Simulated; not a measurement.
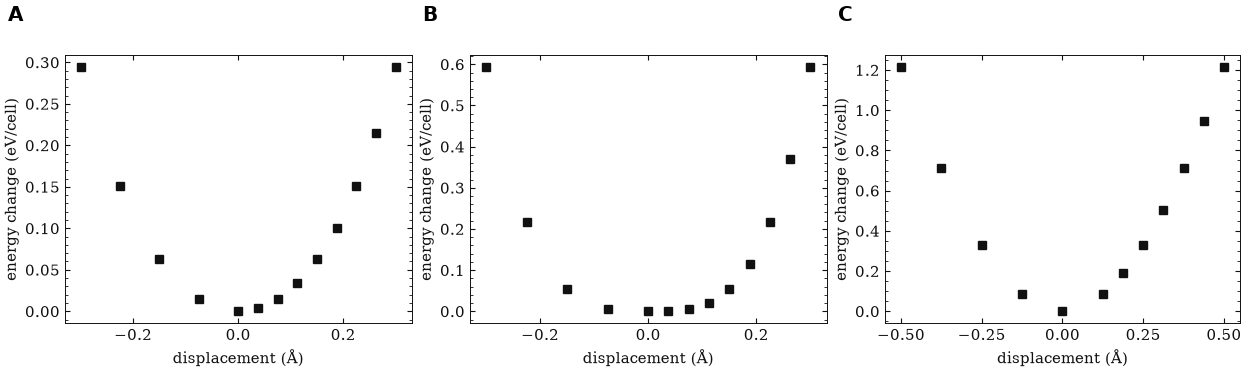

Each panel shows the energy change against displacement for one of these solids: CdF₂, Fm-3m (No. 225), 13.0 Å³/atom, moved element Cd, direction [0.57735, 0.57735, 0.57735]; KTaO₃, Pm-3m (No. 221), 12.7 Å³/atom, moved element Ta, direction [-1.0, 0.0, 0.0]; YCl, R-3m (No. 166), 28.0 Å³/atom, moved element Y, direction [0.0, 0.0, 1.0].

Computed with an electronic-structure code: all atoms of one element of a crystal moved along a line, all else fixed, by plane-wave density functional theory with PAW datasets, free energies less that of the undisturbed cell, pressure positive in compression; scalar-relativistic. Level: r2SCAN, no spin polarisation.

### Match the panels to the solids.

A is CdF₂ (energy change from 0.0000 eV/cell to 0.2938 eV/cell); B is KTaO₃ (energy change from 0.0000 eV/cell to 0.5922 eV/cell); C is YCl (energy change from 0.00 eV/cell to 1.21 eV/cell).

For CdF₂, limits of the calculation: reference crystal is not relaxed.

For KTaO₃, limits of the calculation: reference crystal is not relaxed.

For YCl, limits of the calculation: no spin polarisation, a magnetic state may lie lower; reference crystal is not relaxed.

Time and hardware: 26 of the runs behind this (r2SCAN single point; inputs of 3 to 5 atoms) needed 3.8 s to 2.8 min of wall time each (median 16 s), on one thread of Arm Neoverse V1 or Arm Neoverse V2. Launch command: `dft run input.yaml --threads 1 --pin off --max-ram 2560MiB --backend cpu --events-out ev --progress --plain --runs-dir out`. The hosts were shared, and the program was a development build.
